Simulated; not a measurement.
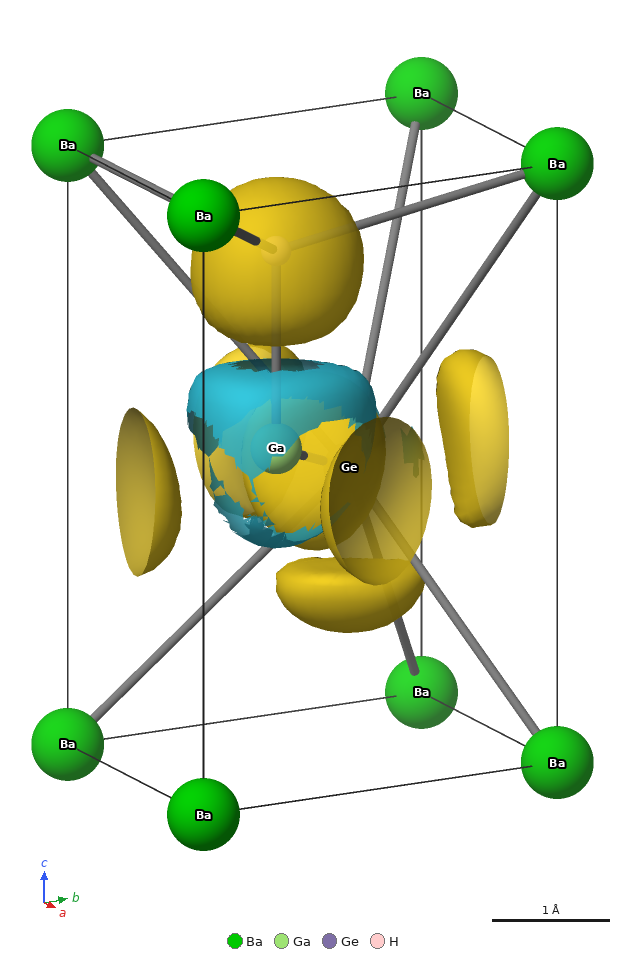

BaGaGeH. Density of the crystal less the sum of free-atom densities: yellow surfaces at +0.04 and cyan ones at −0.04 e/Å³, in the conventional cell seen slightly off an axis (the regions close to the nuclei are left out). Cores are masked to 1.0 Å (Ba), 0.8 Å (Ga), 0.8 Å (Ge) and 0.4 Å (H).

Space group P3m1.

The calculation used an electronic-structure code, DFT PBE, scalar-relativistic, plane waves, PAW.

In a PAW calculation such maps are meaningful between the atoms, not at the nuclei.

**What does the deformation density say about the bonding?**

Ga–H (1.71 Å): Δρ is +0.016 e/Å³ at the midpoint (close to a masked core, so read it with care). Ga–Ge (2.56 Å): Δρ is +0.09 e/Å³ at the midpoint, where it peaks: a build-up of bond charge. Ba–H (2.59 Å): Δρ is +0.008 e/Å³ at the midpoint, so little or no bond charge builds up halfway. Ba–Ge (3.40 Å): Δρ is +0.010 e/Å³ at the midpoint. Over the whole cell, outside the masked cores, the largest gain lies at the edge of the masked core of H, and the largest loss lies at the edge of the masked core of Ga. In all about 0.19 e an atom is rearranged against the free atoms. Bader charges: Ba +1.23, Ga +0.22, Ge −0.91 and H −0.54 e.

Cost of the run: 45 s on 1 thread of Intel(R) Xeon(R) 6975P-C (Granite Rapids) (shared host), peak memory 0.49 GiB.
